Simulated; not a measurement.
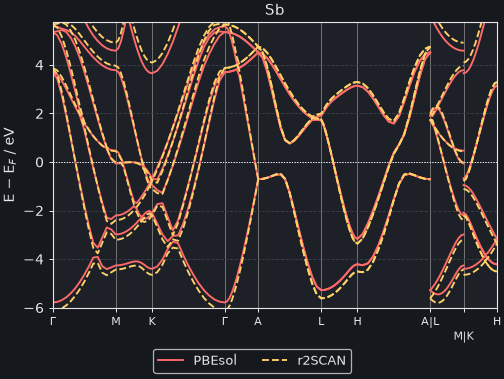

Band structures of hcp Sb, space group P6_3/mmc, 2 atoms in the cell (a = 3.355 Å, c = 5.470 Å (hexagonal axes)), by two methods on the same cell. Each is counted from its own Fermi level.

**How do the methods compare?**

Both give a metal. Levels within 1 eV of the Fermi level in either run differ by 0.04 eV on average and by 0.16 eV at most (at K). Filled levels 1 to 5 eV under it lie 0.19 eV deeper on average in r2SCAN than in PBEsol.

Settings. PBEsol: built-in PAW, no spin polarisation, no spin-orbit coupling, 9×9×5 k mesh, 420 eV cutoff, Fermi-Dirac smearing of 0.05 eV. r2SCAN: built-in PAW, no spin polarisation, no spin-orbit coupling, 9×9×5 k mesh, 500 eV cutoff, Fermi-Dirac smearing of 0.05 eV.

Bands are joined in order of energy. Spin-orbit coupling is left out, which matters for Sb. The PAW data sets were made with another functional. This isn't the form of Sb at room conditions, which is rhombohedral.

Wall-clock times with 2 atoms in the input: PBEsol band structure, 2.1 s on 2 threads of AMD EPYC 7R43 (Zen 3); r2SCAN band structure, 6 s on 2 threads of Arm Neoverse V2. Each time covers all that its run computed. The hosts were shared, and the program was a development build.
